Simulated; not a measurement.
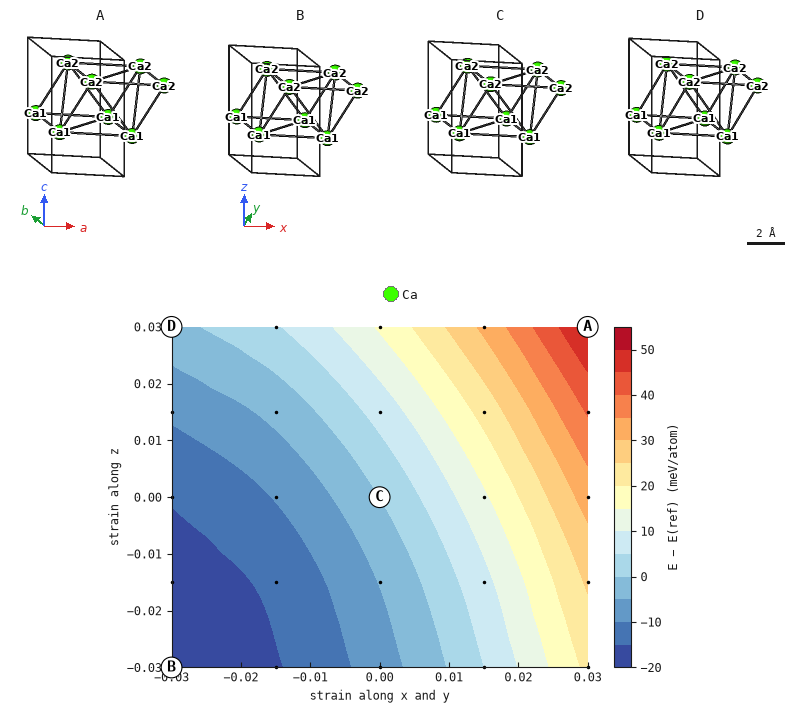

Energy scan for solid Ca (P6_3/mmc), in which the cell is strained equally along x and y and separately along z, with the atoms kept at their fractional coordinates. x, y and z are the Cartesian axes of the input. The map is interpolated between the computed points (dots). The lettered frames are marked on it. Style: ball-and-stick. Shown: the cell of the calculation, repeated 2 × 2 × 1 with one cell outlined, slightly off an axis.

The calculation used DFT PBEsol, scalar-relativistic, plane waves, PAW. Settings: plane-wave cutoff 420 eV; k-point mesh 12 × 12 × 8; occupations gaussian; smearing width 0.15 eV; no spin polarisation. Energies (free energies at the smearing named) are counted from the cell as listed in its source, which wasn't relaxed.

Question: Describe the energy landscape.

Answer: In pairs of (strain along x and y; strain along z): the lowest computed point lies at (−0.030, −0.030) (−18.6 meV/atom), the highest at (0.030, 0.030) (50.5 meV/atom). It lies on the edge of the grid, so the true minimum may be outside the range scanned. The pressure runs from −2.4 GPa at (0.030, 0.030) to 0.0 GPa at (−0.030, −0.030). The frames lie at A (0.030, 0.030): 50.5 meV/atom, B (−0.030, −0.030): −18.6 meV/atom, C (0.000, 0.000): 0.0 meV/atom, D (−0.030, 0.030): −1.6 meV/atom.

Run times: 25 of the runs behind this (PBEsol single point; inputs of 2 atoms) took 4.7 to 6.8 s of wall time each (median 5.1 s), on one thread of Arm Neoverse V1. Launch command: `dft run input.yaml --threads 1 --pin off --max-ram 2560MiB --backend cpu --events-out ev --progress --plain --runs-dir out`. The hosts were shared, so the times are rough. The program was a development build.
